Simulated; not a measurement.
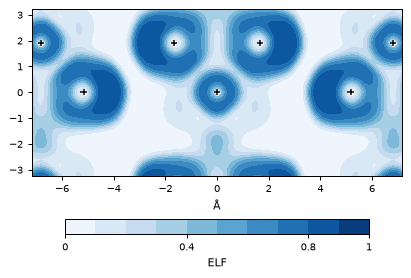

The electron localisation function on a plane through atoms (crosses mark nuclei in the plane).

These are results of DFT, r2SCAN, PAW with the program's default frozen-core files, scalar-relativistic; relaxation of cell and atoms, not measurements.

Candidates:
A. ZrSe2, a = 3.60 Å, b = 3.60 Å, c = 5.58 Å, α = 90.00°, β = 90.00°, γ = 120.00°. Space group P-3m1; computed pressure about 15 GPa in this cell.
B. MoSe2, a = 3.32 Å, b = 3.32 Å, c = 13.64 Å, α = 90.00°, β = 90.00°, γ = 120.00°. Space group P6₃/mmc; computed without spin polarisation.
C. MgSe, a = 4.31 Å, b = 4.31 Å, c = 6.69 Å, α = 90.00°, β = 90.00°, γ = 120.00°. Space group P6₃mc; a structure from a database of computed crystals, not necessarily the ambient phase; changed on purpose from its base cell (in-plane strain +0.02, out-of-plane length and atoms relaxed by PAW).

> Which candidate gave the map?

Candidate B: MoSe2 on the (110) plane of the conventional cell, which holds Mo and Se. Mo–Se (2.53 Å): the ELF is about 0.50 at the midpoint.

Timing: 3 timed runs behind this (r2SCAN relaxation; inputs of 3 to 6 atoms) took 50 s to 3 min of wall time each, on one thread of Arm Neoverse V1 or Arm Neoverse V2. The hosts were shared, and the program was a development build.
